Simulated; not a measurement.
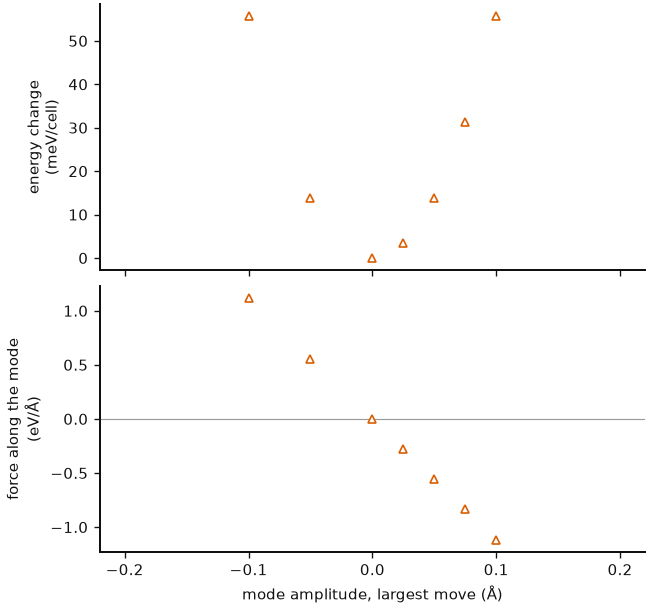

The plot gives the computed energy change and force along the mode against mode amplitude for SnO, space group P4/nmm (No. 129).

The given structure:
```
CELL_PARAMETERS angstrom
3.80538 0.00000 0.00000
0.00000 3.80538 0.00000
0.00000 0.00000 4.75319
ATOMIC_POSITIONS crystal
Sn 0.00000 0.50000 0.24240
Sn 0.50000 0.00000 0.75760
O 0.00000 0.00000 0.00000
O 0.50000 0.50000 0.00000
```

Displacement pattern for amplitude 1 (x, y, z for each atom, in the order of the cell):
```tsv
atom	x	y	z
Sn1	-0.71	-0.71	0.00
Sn2	0.71	0.71	0.00
O3	0.11	-0.11	0.00
O4	-0.11	0.11	0.00
```

Method: a normal mode of the cell frozen into a crystal at growing amplitude, by plane-wave density functional theory with PAW datasets, free energies less that of the undisturbed cell; scalar-relativistic. Level: PBEsol, no spin polarisation.

- wave cutoff: 420 eV
- k mesh: 12×12×10
- occupations: Gaussian
- smearing width: 0.15 eV
- k shift: (0, 0, 0) (mesh steps)
- start: relaxed

The points at mode amplitude −0.15, −0.05, 0.1 and 0.2 follow from computed ones by symmetry.

The points at mode amplitude −0.200 Å, −0.150 Å, 0.125 Å, 0.150 Å, 0.175 Å and 0.200 Å are left out of the plot. What values does the calculation give there?

| mode amplitude, largest move (Å) | energy change (meV/cell) | force along the mode (eV/Å) |
| --- | --- | --- |
| −0.200 | 225.1 | 2.28 |
| −0.150 | 125.9 | 1.69 |
| 0.125 | 87.2 | −1.40 |
| 0.150 | 125.9 | −1.69 |
| 0.175 | 171.8 | −1.98 |
| 0.200 | 225.1 | −2.28 |

Cost: 9 of the runs behind this (PBEsol single point; inputs of 4 atoms) needed 4.5 to 8.7 s of wall time each (median 8.1 s), on 2 threads of Intel Xeon 6975P-C (Granite Rapids). Launch command: `dft run input.yaml --threads 2 --pin off --max-ram 5120MiB --backend cpu --events-out ev --progress --plain --runs-dir out`. The hosts were shared with other jobs. The program was a development build.
